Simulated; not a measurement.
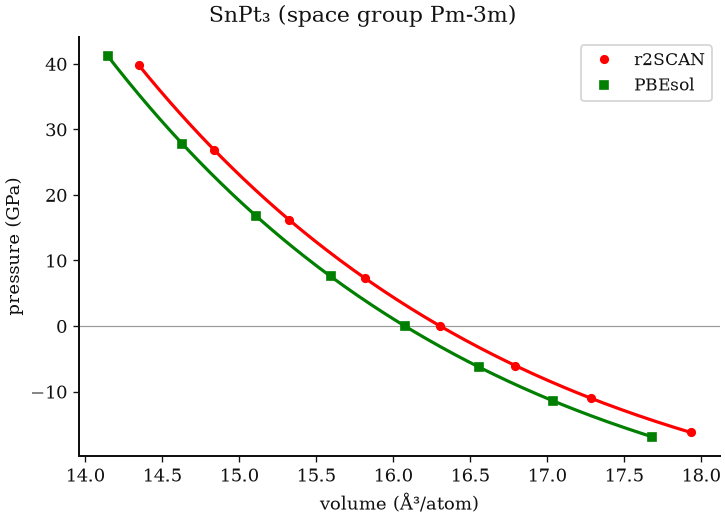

The figure shows the pressure against volume, with one curve for each functional, for SnPt₃ (space group Pm-3m).

Computed with an electronic-structure code: third-order Birch-Murnaghan fit to density functional energies at scaled volumes of the given relaxed cell, shape and atoms relaxed at each volume (as far as symmetry leaves them free); energies count from the fitted minimum; plane waves with PAW datasets, Γ-centred k mesh. All runs: no spin polarisation.

- k mesh: 10×10×10
- occupations: Gaussian
- smearing width: 0.1 eV

Settings that differ: r2SCAN: wave cutoff 500 eV; PBEsol: wave cutoff 420 eV.

### Order the curves by fitted equilibrium volume, smallest first.

PBEsol 16.07, r2SCAN 16.30 Å³/atom.

### Order the curves by fitted bulk modulus, smallest first.

r2SCAN 221, PBEsol 229 GPa.

### For r2SCAN: what does the pressure do across the range?

It falls from 39.81 GPa at volume 14.347 Å³/atom to −16.25 GPa at 17.934 Å³/atom, and changes sign near 16.30 Å³/atom.

### For PBEsol: what does the pressure do across the range?

It falls from 41.16 GPa at volume 14.147 Å³/atom to −16.92 GPa at 17.684 Å³/atom, and changes sign near 16.08 Å³/atom.

Cost: 16 of the runs behind this (inputs of 4 atoms) took 8.2 to 69 s of wall time each (median 15 s), on one thread of Intel Xeon 6975P-C (Granite Rapids) or Intel Xeon at 2.5 GHz (Skylake/Cascade Lake). The hosts were shared with other jobs. The program was a development build.
